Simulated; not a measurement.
**CoTe2: single-point calculation (part 1 of 3)**

System: CoTe2 (Pnnm, 6 atoms in the cell).
Method: DFT PBEsol+U, non-collinear, scalar-relativistic, plane waves, PAW, Ueff = 8 eV on Co atom 1 d; Ueff = 8 eV on Co atom 2 d.

The structure derives from an entry of the Crystallography Open Database. The run did not end well. It belongs to a series of runs on one base structure; here: canted directions held.

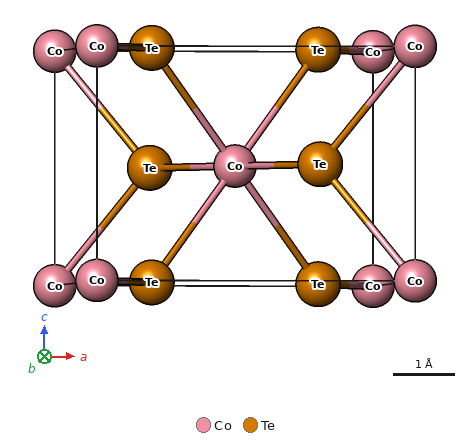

The input geometry (ball-and-stick view of the cell of the calculation, seen at an oblique angle). Near neighbours in the crystal (not all of them lie inside the picture): Co has 6 Te at 2.55 to 2.60 Å; Te has 3 Co at 2.55 to 2.60 Å and 1 Te at 2.92 Å.

The input:
```yaml
crystal:
  lattice:
    - [5.30100028, 0.0, 0.0]
    - [0.0, 6.29800033, 0.0]
    - [0.0, 0.0, 3.8820002]
  atoms:
    - { symbol: Co, position: [0.0, 0.0, 0.0], spin: 5.0, spin_axis: [0.0, 0.0, 1.0] }
    - { symbol: Co, position: [0.5, 0.5, 0.5], spin: 5.0, spin_axis: [0.5, 0.0, -0.866025] }
    - { symbol: Te, position: [0.22, 0.36, 0.0] }
    - { symbol: Te, position: [0.28, 0.86, 0.5] }
    - { symbol: Te, position: [0.78, 0.64, 0.0] }
    - { symbol: Te, position: [0.72, 0.14, 0.5] }
basis:
  ecutwfc: 420
  ecutrho_ratio: 4
kpoints:
  mp_grid: { grid: [4, 3, 5] }
hamiltonian:
  xc: pbesol
  hubbard:
    sites:
      - { site: 0, l: d, u_eff: 8.0, starting_ns: [{ occupation_matrix: s0 }] }
      - { site: 1, l: d, u_eff: 8.0, starting_ns: [{ occupation_matrix: s1 }] }
    occupation_matrices:
      s0:
        spinor_matrix:
          - [[0.97, 0.0], [0.0, 0.0], [0.0, 0.0], [0.0, 0.0], [0.0, 0.0], [0.0, 0.0], [0.0, 0.0], [0.0, 0.0], [0.0, 0.0], [0.0, 0.0]]
          - [[0.0, 0.0], [0.97, 0.0], [0.0, 0.0], [0.0, 0.0], [0.0, 0.0], [0.0, 0.0], [0.0, 0.0], [0.0, 0.0], [0.0, 0.0], [0.0, 0.0]]
          - [[0.0, 0.0], [0.0, 0.0], [0.97, 0.0], [0.0, 0.0], [0.0, 0.0], [0.0, 0.0], [0.0, 0.0], [0.0, 0.0], [0.0, 0.0], [0.0, 0.0]]
          - [[0.0, 0.0], [0.0, 0.0], [0.0, 0.0], [0.97, 0.0], [0.0, 0.0], [0.0, 0.0], [0.0, 0.0], [0.0, 0.0], [0.0, 0.0], [0.0, 0.0]]
          - [[0.0, 0.0], [0.0, 0.0], [0.0, 0.0], [0.0, 0.0], [0.97, 0.0], [0.0, 0.0], [0.0, 0.0], [0.0, 0.0], [0.0, 0.0], [0.0, 0.0]]
          - [[0.0, 0.0], [0.0, 0.0], [0.0, 0.0], [0.0, 0.0], [0.0, 0.0], [0.02, 0.0], [0.0, 0.0], [0.0, 0.0], [0.0, 0.0], [0.0, 0.0]]
          - [[0.0, 0.0], [0.0, 0.0], [0.0, 0.0], [0.0, 0.0], [0.0, 0.0], [0.0, 0.0], [0.02, 0.0], [0.0, 0.0], [0.0, 0.0], [0.0, 0.0]]
          - [[0.0, 0.0], [0.0, 0.0], [0.0, 0.0], [0.0, 0.0], [0.0, 0.0], [0.0, 0.0], [0.0, 0.0], [0.02, 0.0], [0.0, 0.0], [0.0, 0.0]]
          - [[0.0, 0.0], [0.0, 0.0], [0.0, 0.0], [0.0, 0.0], [0.0, 0.0], [0.0, 0.0], [0.0, 0.0], [0.0, 0.0], [0.02, 0.0], [0.0, 0.0]]
          - [[0.0, 0.0], [0.0, 0.0], [0.0, 0.0], [0.0, 0.0], [0.0, 0.0], [0.0, 0.0], [0.0, 0.0], [0.0, 0.0], [0.0, 0.0], [0.02, 0.0]]
      s1:
        spinor_matrix:
          - [[0.08364, 0.0], [0.0, 0.0], [0.0, 0.0], [0.0, 0.0], [0.0, 0.0], [0.2375, 0.0], [0.0, 0.0], [0.0, 0.0], [0.0, 0.0], [0.0, 0.0]]
          - [[0.0, 0.0], [0.08364, 0.0], [0.0, 0.0], [0.0, 0.0], [0.0, 0.0], [0.0, 0.0], [0.2375, 0.0], [0.0, 0.0], [0.0, 0.0], [0.0, 0.0]]
          - [[0.0, 0.0], [0.0, 0.0], [0.08364, 0.0], [0.0, 0.0], [0.0, 0.0], [0.0, 0.0], [0.0, 0.0], [0.2375, 0.0], [0.0, 0.0], [0.0, 0.0]]
          - [[0.0, 0.0], [0.0, 0.0], [0.0, 0.0], [0.08364, 0.0], [0.0, 0.0], [0.0, 0.0], [0.0, 0.0], [0.0, 0.0], [0.2375, 0.0], [0.0, 0.0]]
          - [[0.0, 0.0], [0.0, 0.0], [0.0, 0.0], [0.0, 0.0], [0.08364, 0.0], [0.0, 0.0], [0.0, 0.0], [0.0, 0.0], [0.0, 0.0], [0.2375, 0.0]]
          - [[0.2375, 0.0], [0.0, 0.0], [0.0, 0.0], [0.0, 0.0], [0.0, 0.0], [0.90636, 0.0], [0.0, 0.0], [0.0, 0.0], [0.0, 0.0], [0.0, 0.0]]
          - [[0.0, 0.0], [0.2375, 0.0], [0.0, 0.0], [0.0, 0.0], [0.0, 0.0], [0.0, 0.0], [0.90636, 0.0], [0.0, 0.0], [0.0, 0.0], [0.0, 0.0]]
          - [[0.0, 0.0], [0.0, 0.0], [0.2375, 0.0], [0.0, 0.0], [0.0, 0.0], [0.0, 0.0], [0.0, 0.0], [0.90636, 0.0], [0.0, 0.0], [0.0, 0.0]]
          - [[0.0, 0.0], [0.0, 0.0], [0.0, 0.0], [0.2375, 0.0], [0.0, 0.0], [0.0, 0.0], [0.0, 0.0], [0.0, 0.0], [0.90636, 0.0], [0.0, 0.0]]
          - [[0.0, 0.0], [0.0, 0.0], [0.0, 0.0], [0.0, 0.0], [0.2375, 0.0], [0.0, 0.0], [0.0, 0.0], [0.0, 0.0], [0.0, 0.0], [0.90636, 0.0]]
    ns_hold: { iters: 8 }
scf:
  occupations: { method: gaussian, width: 0.05 }
  lower_state_search: "off"
  max_iter: 150
output:
  forces: true
  stress: true
  eigenvalues: true
  populations: true
  hubbard: { sites: [{ site: 0, l: d }, { site: 1, l: d }] }
  write_density: true
  write_potential: true
  elf: true
  volumetric_format: npy
magnetization:
  noncollinear: true
  spin_orbit: false
  spin_locking: { lock_directions: true }
```

Launch command:
```bash
dft run input.yaml --threads 4 --pin off --max-ram 6144MiB --backend cpu --events-out ev --progress --plain --runs-dir out
```

The program's output:
```
Warning: output.stress: scf.convergence.dr2_threshold = 1e-7 eV (the SCF's general default) is looser than the 6e-10 eV advised for a printed stress (1e-10 eV for each atom of the cell: 6). What an SCF threshold leaves in a stress goes as its square root, and in the free energy as the threshold itself, and one threshold admits the most on a small cell: of the crystals measured, under no hybrid functional and no lock of the moments, on runs that ended without the residual-converged pass, on stresses that held no estimate of that error, the worst erred by over 100 MPa in a component at 1e-7 eV an atom and by under 5 at 1e-10. Set scf.convergence.dr2_threshold to 6e-10 eV or tighter. The threshold is an SCF's pass mark: one that does not reach it within its budget of iterations ends unconverged, or closes short of it on a stop that the run arms, and scf.convergence.dr2_threshold's page says what that costs each kind of run
Warning: output.stress: the lock of the moments that magnetization.spin_locking holds to the close lets an SCF meet its threshold on dr2 anywhere within the lock's freeze window, and the stress can move with the moments there: no threshold on dr2 bounds that. The window is the square root of the freeze energy over magnetization.spin_locking.lambda. Set magnetization.spin_locking.freeze_energy_tol to 1e-7 of magnetization.spin_locking.lambda or tighter (1e-7 eV at magnetization.spin_locking.lambda's default), and hold the SCF's own gates tight with it: the threshold on dr2 and, on a non-collinear run, whose gate on the magnetisation can be let go, scf.convergence.magnetization_residual_energy_tol, under 2e-7 eV over the cell's volume in cubic angstroms (a run under these bars is not thereby shown to hold its stress)
Co: projections on atomic orbitals take those of the free atom [Ne] 3s2 3p6 3d7 4s2, of charge +0.00 (hamiltonian.pseudopotentials.projection_atoms); the dataset's partial waves leave at most 1.4e-6 of an orbital's norm unspanned inside its sphere
Te: projections on atomic orbitals take those of the free atom [Kr] 4d10 5s2 5p4, of charge +0.00 (hamiltonian.pseudopotentials.projection_atoms); the dataset's partial waves leave at most 7.8e-6 of an orbital's norm unspanned inside its sphere
Engine: dft, aarch64-unknown-linux-gnu
Pseudopotentials: kind: paw
Pseudopotential: Co, paw, valence charge 17, recommended cutoff 420 eV (normal), Co.paw
Pseudopotential: Te, paw, valence charge 16, recommended cutoff 420 eV (normal), Te.paw
Functional definition: PBEsol
  exchange = pbesol_x
  correlation = pbesol_c
Crystal: 6 atoms, lattice volume = 129.603 Å³
Basis set: ecut = 420 eV, 2557 PW (Γ), exchange–correlation on 72×90×54 points (8 copies of the dense FFT grid, shifted against one another)
Bands: 118, of which v1, the nominal top of the filled ones, is band 98 counted from 1 (97 counted from 0)
Symmetry: 2 space group operations
Magnetic group: BNS 2.4 (UNI 4), of the structure as read, at distance tolerance 5.1e-5 Å
k-points: 31 of 60
Non-local potential: Co, projectors of the file, l = 0: 3, l = 1: 2, l = 2: 3, l = 3: 1
Non-local potential: Te, projectors of the file, l = 0: 2, l = 1: 2, l = 2: 2, l = 3: 2
PAW form: soft (Blöchl's): semilocal exchange-correlation on the pseudo side does not see the compensation charge
PAW frozen core: Co, regenerated for the run's functional, and the local potential with it (the file was generated under x = pbe(κ = 0.804, μ = 0.2195149727645171), c = pbe(β = 0.06672455060314922))
PAW frozen core: Te, regenerated for the run's functional, and the local potential with it (the file was generated under x = pbe(κ = 0.804, μ = 0.2195149727645171), c = pbe(β = 0.06672455060314922))
PAW one-centre angular grid: Co, 590 points (default); XC on 64 Gauss nodes
PAW one-centre angular grid: Te, 590 points (default); XC on 64 Gauss nodes
Initial density: superposition of atomic densities (chi_scale 0.1, normalization cell)
Starting moments: Σ|m| = 10 μB on 2 of 6 sites
Initial wavefunctions: pseudopotential atomic-orbital guess
Functional: x = pbesol(κ = 0.804, μ = 0.12345679012345678), c = pbesol(β = 0.046)
```

Run time: the run behind this (6 atoms in its input) was stopped at its time limit after 4.3 min of wall time on 4 threads of Arm Neoverse V2, with a peak memory of 1.5 GiB. The host was shared with other jobs. The program was a development build.
